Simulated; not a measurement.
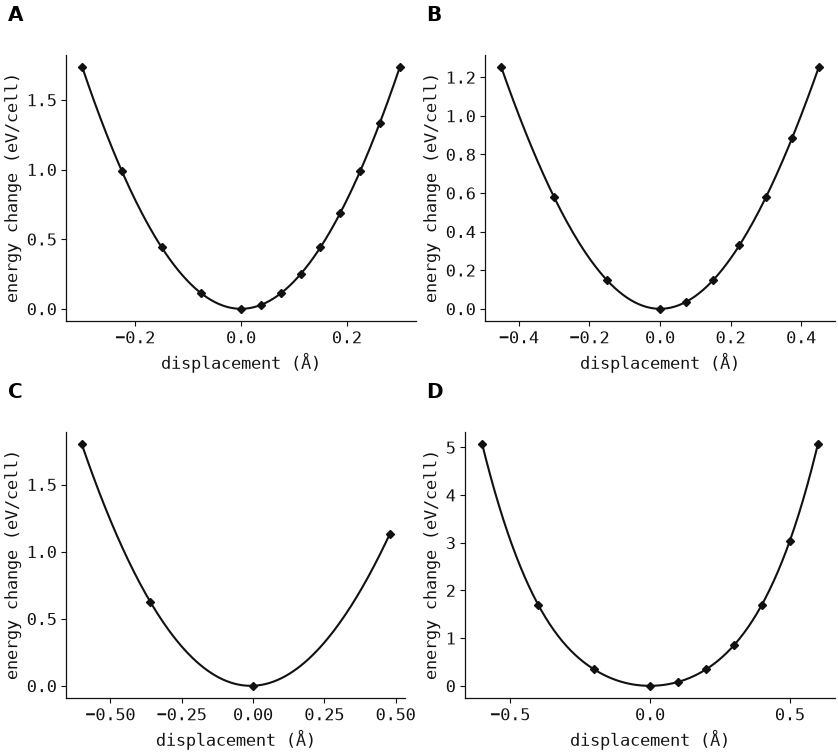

Each panel shows the energy change against displacement for one of these solids: AlNi₃, Fm-3m (No. 225), 11.0 Å³/atom, direction [0.0, 0.0, -1.0], moved atom 3; C, P6_3/mmc (No. 194), 5.6 Å³/atom, direction [-0.5, -0.86603, 0.0], moved atom 1; Si₇Ge, P-43m (No. 215), 20.4 Å³/atom, direction [0.0, 0.0, 1.0], moved atom 8; Ta₄C₃, Pm-3m (No. 221), 12.4 Å³/atom, direction [-1.0, 0.0, 0.0], moved atom 4.

Method: one atom of a crystal moved along a line, all else fixed, by plane-wave density functional theory with PAW datasets, free energies less that of the undisturbed cell, pressure positive in compression; scalar-relativistic. Level: r2SCAN, no spin polarisation.

Q: Which panel belongs to which solid?

A: A is C (energy change from 0.00 eV/cell to 1.73 eV/cell); B is Si₇Ge (energy change from 0.00 eV/cell to 1.25 eV/cell); C is AlNi₃ (energy change from 0.00 eV/cell to 1.80 eV/cell); D is Ta₄C₃ (energy change from 0.00 eV/cell to 5.06 eV/cell).

For AlNi₃, limits of the calculation: no spin polarisation, a magnetic state may lie lower.

For Ta₄C₃, limits of the calculation: atoms far too close at some points of the scan.

Run times: 27 of the runs behind this (r2SCAN single point; inputs of 4 to 8 atoms) needed 3 to 86 s of wall time each (median 26 s), on 1 to 2 threads of Arm Neoverse V2 or virtual AMD Turin (Zen 5). The hosts were shared, so the times are rough. The program was a development build.
